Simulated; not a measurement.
## What a change does: single-point calculation on Pb

System: Pb (I4₁/amd, 2 atoms in the cell).
Method of run A: DFT PBE, scalar-relativistic, plane waves, PAW, no spin polarisation.

The structure was made by swapping elements on the sites of another compound; it need not be a known phase. Text and figures count atoms from 1; the logs count them from 0 in places.

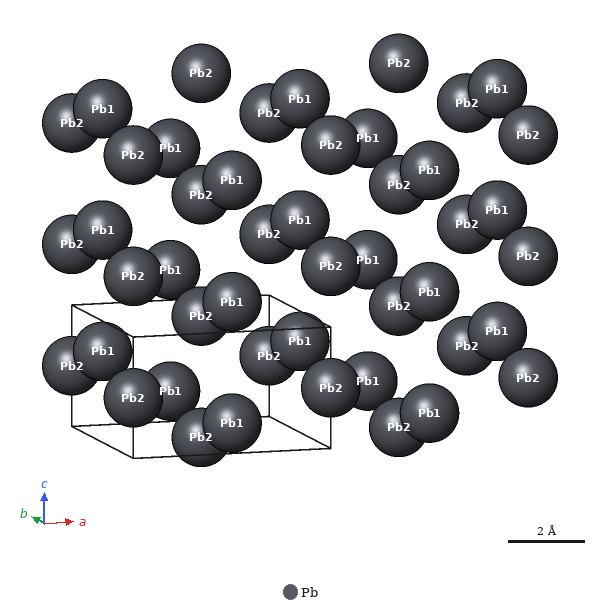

Figure 1. The structure as given in the input (spheres-only view of the cell 2 times as large as that of the calculation, set on its symmetry axes, repeated 2 × 1 × 3, seen slightly off an axis; atoms are numbered from 1 in the order of the input).

**Input, run A**
```yaml
crystal:
  lattice:
    - [-2.7349429886, 2.7349429886, 1.6266222738]
    - [2.7349429886, -2.7349429886, 1.6266222738]
    - [2.7349429886, 2.7349429886, -1.6266222738]
  atoms:
    - { symbol: Pb, position: [0.25, 0.75, 0.5] }
    - { symbol: Pb, position: [0.5, 0.5, 0.0] }
basis:
  ecutwfc: 420
kpoints:
  mp_grid: { grid: [6, 6, 6] }
hamiltonian:
  xc: pbe
scf:
  occupations: { method: gaussian, width: 0.1 }
output:
  forces: true
  stress: true
  eigenvalues: true
```

Command:
```bash
dft run input.yaml --threads 1 --pin off --max-ram 1331MiB --backend cpu --events-out ev --progress --plain --runs-dir out
```

Hardware: 1 thread of an x86-64 CPU, shared host.

**Output, shortened to warnings, some set-up lines, iterations and results (run A)**
```
Basis set: ecut = 420 eV, 933 PW (Γ), exchange–correlation on 60×60×60 points (8 copies of the dense FFT grid, shifted against one another)
Symmetry: 16 space group operations
k-points: 30 of 216
Initial density: superposition of atomic densities (neutral atoms: chi_scale 0, normalization atom), corrected by the library's trained network
[...]
SCF iter   1: F=—  HF=-23811.337710 eV  |F-HF|=—  |Δ(HF+E_count)|=         —  Δρ=1.57e-3  dr2=9.63e-4  ethr=1.77e-3  ⟨swp⟩=6.6  Hψ=2897  notcnv=0
SCF iter   2: F=—  HF=-23811.335568 eV  |F-HF|=—  |Δ(HF+E_count)|=   2.14e-3  Δρ=8.88e-4  dr2=3.45e-4  ethr=3.44e-6  ⟨swp⟩=2.2  Hψ=1206  notcnv=0
SCF iter   3: F=—  HF=-23811.335580 eV  |F-HF|=—  |Δ(HF+E_count)|=   1.23e-5  Δρ=3.58e-4  dr2=7.40e-5  ethr=1.23e-6  ⟨swp⟩=2.0  Hψ=647  notcnv=0
SCF iter   4: F=—  HF=-23811.335568 eV  |F-HF|=—  |Δ(HF+E_count)|=   1.16e-5  Δρ=1.16e-4  dr2=6.96e-6  ethr=2.64e-7  ⟨swp⟩=2.4  Hψ=787  notcnv=0
SCF iter   5: F=—  HF=-23811.335567 eV  |F-HF|=—  |Δ(HF+E_count)|=   1.55e-6  Δρ=1.98e-5  dr2=1.56e-7  ethr=2.49e-8  ⟨swp⟩=2.0  Hψ=959  notcnv=0
SCF iter   6: F=-23811.335567 eV  HF=-23811.335567 eV  |F-HF|=3.36e-8  |Δ(HF+E_count)|=   1.10e-7  Δρ=1.21e-5  dr2=4.31e-8  ethr=3.57e-10  ⟨swp⟩=7.1  Hψ=2612  notcnv=0
SCF 1 converged in 6 iterations: F = -23811.335567 eV  dr2 = 4.31e-8
SCF converged after 6 iterations
Free energy (F): -23811.335567 eV
Harris-Foulkes:  -23811.335567 eV  (|F-HF|=3.36e-8)
Internal energy: -23811.326589 eV  (E = F + TS)
E sigma→0 (E₀):  -23811.331078 eV
Entropy (-TS):   -0.008978 eV (-4.489 meV/atom)
Fermi energy:    14.533409 eV
--- Per-component energies (eV) ---
  E_band       = 16.392159
  E_kinetic    = 590.331545
  E_local      = -1795.905317  (includes V_loc(G=0)·N_el)
  E_nonlocal   = 700.186346
  E_hartree    = 734.266269
  E_xc         = -444.828886
  E_vxc        = -269.777185  (∫ρ·V_xc dr)
  E_paw        = -20815.658291  (= ΣΔE_a)
  E_vpaw       = -676.985251  (= ΣTr[D̂ρ^β])
  E_aug_tail   = 0.000097  (compensation charges beyond the density's cutoff)
  E_ewald      = -2779.718353
  E_smearing   = -0.008978  (= −TS)
  E_closure    = 0.000000  (closes the sum)
  Σ components = -23811.335567   (vs F -23811.335567, Δ=0.00e0)
--- Forces (eV/Å), atoms counted from 1 ---
  atom   1  Pb     0.00000000    -0.00000000     0.00000000
  atom   2  Pb     0.00000000    -0.00000000     0.00000000
  max |Σ_I F_I| component: 4.16e-17 eV/Å
--- Stress (GPa, compression-positive) ---
       31.583364      -0.000000       0.000000
       -0.000000      31.583364       0.000000
        0.000000       0.000000      16.626138
  P = ⅓ Tr σ = 26.5976 GPa (265.976 kbar)
```

Run B used a changed input.

**The two runs side by side**

| quantity | run A | run B |
| --- | --- | --- |
| outcome | converged | converged |
| free energy per atom (eV) | −11905.6678 | −11905.6895 |
| energy per atom, smearing taken to zero (eV) | −11905.6655 | −11905.6884 |
| gap on the mesh (eV) | 0.00 | 0.00 |
| pressure (GPa) | 26.60 | 26.16 |
| largest force (eV/Å) | 0.000 | 0.000 |
| SCF iterations | 6 | 6 |
| irreducible k-points | 30 | 349 |
| plane waves at Γ | 933 | 933 |
| wall time (shared host) | 2.8 s | 26 s |

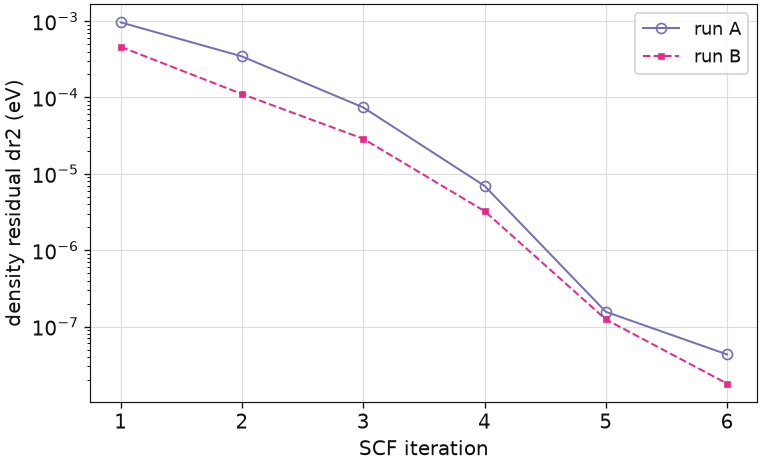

Figure 2. Convergence of the two runs: density residual dr2 against the SCF iteration. Run A takes 6 iterations in all, and run B takes 6.

Which change of the input explains these differences?

The change (lines with − go, lines with + come):
```diff
-  mp_grid: { grid: [6, 6, 6] }
+  mp_grid: { grid: [16, 16, 16] }
```

The free energy of run B is 21.8 meV per atom lower, which measures how much it depends on this numerical setting. The pressure goes from 26.60 to 26.16 GPa. The number of SCF iterations is the same. The irreducible k-points go from 30 to 349.

**Output, shortened to warnings, some set-up lines, iterations and results (run B)**
```
Basis set: ecut = 420 eV, 933 PW (Γ), exchange–correlation on 60×60×60 points (8 copies of the dense FFT grid, shifted against one another)
Symmetry: 16 space group operations
k-points: 349 of 4096
Initial density: superposition of atomic densities (neutral atoms: chi_scale 0, normalization atom), corrected by the library's trained network
[...]
SCF iter   1: F=—  HF=-23811.380706 eV  |F-HF|=—  |Δ(HF+E_count)|=         —  Δρ=1.38e-3  dr2=4.61e-4  ethr=1.77e-3  ⟨swp⟩=6.2  Hψ=33239  notcnv=0
SCF iter   2: F=—  HF=-23811.378999 eV  |F-HF|=—  |Δ(HF+E_count)|=   1.71e-3  Δρ=6.65e-4  dr2=1.11e-4  ethr=1.65e-6  ⟨swp⟩=2.2  Hψ=14177  notcnv=0
SCF iter   3: F=—  HF=-23811.379064 eV  |F-HF|=—  |Δ(HF+E_count)|=   6.47e-5  Δρ=2.98e-4  dr2=2.88e-5  ethr=3.98e-7  ⟨swp⟩=2.7  Hψ=10995  notcnv=0
SCF iter   4: F=—  HF=-23811.379073 eV  |F-HF|=—  |Δ(HF+E_count)|=   9.39e-6  Δρ=7.58e-5  dr2=3.25e-6  ethr=1.03e-7  ⟨swp⟩=2.0  Hψ=6952  notcnv=0
SCF iter   5: F=—  HF=-23811.379073 eV  |F-HF|=—  |Δ(HF+E_count)|=   9.03e-7  Δρ=2.10e-5  dr2=1.24e-7  ethr=1.16e-8  ⟨swp⟩=2.0  Hψ=11108  notcnv=0
SCF iter   6: F=-23811.379073 eV  HF=-23811.379073 eV  |F-HF|=1.13e-8  |Δ(HF+E_count)|=   3.13e-8  Δρ=7.81e-6  dr2=1.79e-8  ethr=3.57e-10  ⟨swp⟩=6.5  Hψ=26748  notcnv=0
SCF 1 converged in 6 iterations: F = -23811.379073 eV  dr2 = 1.79e-8
SCF converged after 6 iterations
Free energy (F): -23811.379073 eV
Harris-Foulkes:  -23811.379073 eV  (|F-HF|=1.13e-8)
Internal energy: -23811.374467 eV  (E = F + TS)
E sigma→0 (E₀):  -23811.376770 eV
Entropy (-TS):   -0.004606 eV (-2.303 meV/atom)
Fermi energy:    14.574629 eV
--- Per-component energies (eV) ---
  E_band       = 16.056874
  E_kinetic    = 590.113257
  E_local      = -1795.535743  (includes V_loc(G=0)·N_el)
  E_nonlocal   = 700.253872
  E_hartree    = 734.009977
  E_xc         = -444.728130
  E_vxc        = -269.653787  (∫ρ·V_xc dr)
  E_paw        = -20815.769445  (= ΣΔE_a)
  E_vpaw       = -677.146031  (= ΣTr[D̂ρ^β])
  E_aug_tail   = 0.000097  (compensation charges beyond the density's cutoff)
  E_ewald      = -2779.718353
  E_smearing   = -0.004606  (= −TS)
  E_closure    = 0.000000  (closes the sum)
  Σ components = -23811.379073   (vs F -23811.379073, Δ=0.00e0)
--- Forces (eV/Å), atoms counted from 1 ---
  atom   1  Pb     0.00000000     0.00000000     0.00000000
  atom   2  Pb    -0.00000000     0.00000000     0.00000000
  max |Σ_I F_I| component: 7.81e-18 eV/Å
--- Stress (GPa, compression-positive) ---
       30.824333       0.000000       0.000000
        0.000000      30.824333       0.000000
        0.000000      -0.000000      16.818302
  P = ⅓ Tr σ = 26.1557 GPa (261.557 kbar)
```

For both runs: Spin–orbit coupling is left out, which matters for Pb. For run A: The cell is under a pressure of 27 GPa at this level, so it is not at its volume of zero pressure. For run B: The cell is under a pressure of 26 GPa at this level, so it is not at its volume of zero pressure.
